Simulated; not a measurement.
The structure in question:

```yaml
crystal:
  lattice:
    - [6.17294, 0.00000, 0.00000]
    - [0.00000, 6.17294, 0.00000]
    - [0.00000, 0.00000, 6.17294]
  atoms:
    - { symbol: Li, position: [0.25000, 0.75000, 0.75000] }
    - { symbol: Li, position: [0.25000, 0.25000, 0.75000] }
    - { symbol: Li, position: [0.50000, 0.00000, 0.00000] }
    - { symbol: Au, position: [0.00000, 0.00000, 0.00000] }
    - { symbol: Li, position: [0.25000, 0.25000, 0.25000] }
    - { symbol: Li, position: [0.25000, 0.75000, 0.25000] }
    - { symbol: Li, position: [0.50000, 0.50000, 0.50000] }
    - { symbol: Au, position: [0.00000, 0.50000, 0.50000] }
    - { symbol: Li, position: [0.75000, 0.75000, 0.25000] }
    - { symbol: Li, position: [0.75000, 0.25000, 0.25000] }
    - { symbol: Li, position: [0.00000, 0.00000, 0.50000] }
    - { symbol: Au, position: [0.50000, 0.00000, 0.50000] }
    - { symbol: Li, position: [0.75000, 0.25000, 0.75000] }
    - { symbol: Li, position: [0.75000, 0.75000, 0.75000] }
    - { symbol: Li, position: [0.00000, 0.50000, 0.00000] }
    - { symbol: Au, position: [0.50000, 0.50000, 0.00000] }
```

What crystal do these data define?

Answer. This is Li₃Au. Its lattice is face-centred cubic, its space group Fm-3m (No. 225). Among the common structure types it is D0₃ (BiF₃ or Fe₃Al type). With Z = 4, the cell contains 12 Li, 4 Au. Au is linked to eight Li in a cubic arrangement at 2.67 Å. Li takes two kinds of site: 8c with four Li and four Au in a cubic arrangement (2.67 Å to Li, 2.67 Å to Au); 4b with eight Li in a cubic arrangement at 2.67 Å. The bonds build a three-dimensional framework.

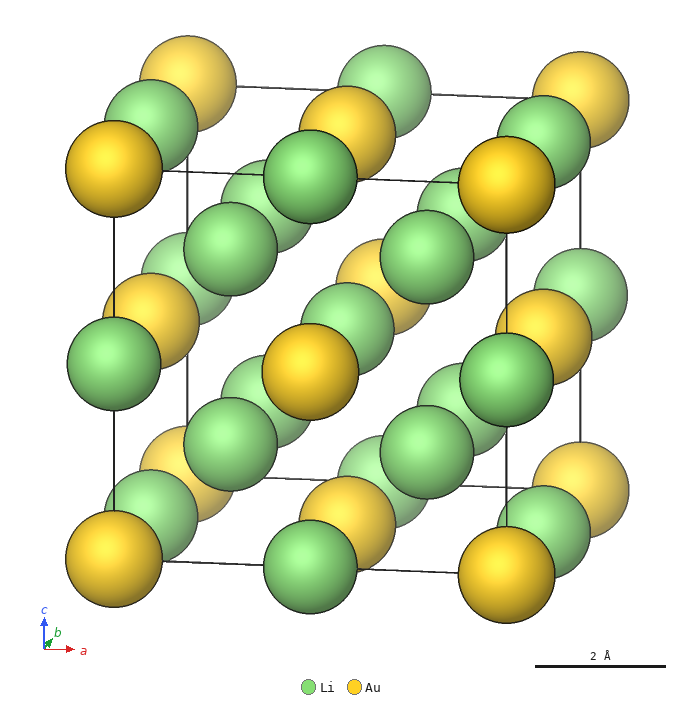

The crystal in a spheres-only representation, seen slightly off an axis. The outline marks the conventional unit cell. Colours: lithium green, gold yellow.

It goes back to a structure as deposited in the Crystallography Open Database. The cell was then strained or its atoms displaced on purpose. A calculation with the program used it as input.

The PBEsol single point behind this (4 atoms in its input) took 7.2 s of wall time on one thread (processor not recorded). Command: `dft run input.yaml --threads 1 --pin off --max-ram 1331MiB --backend cpu --events-out ev --progress --plain --runs-dir out`. The program was a development build.
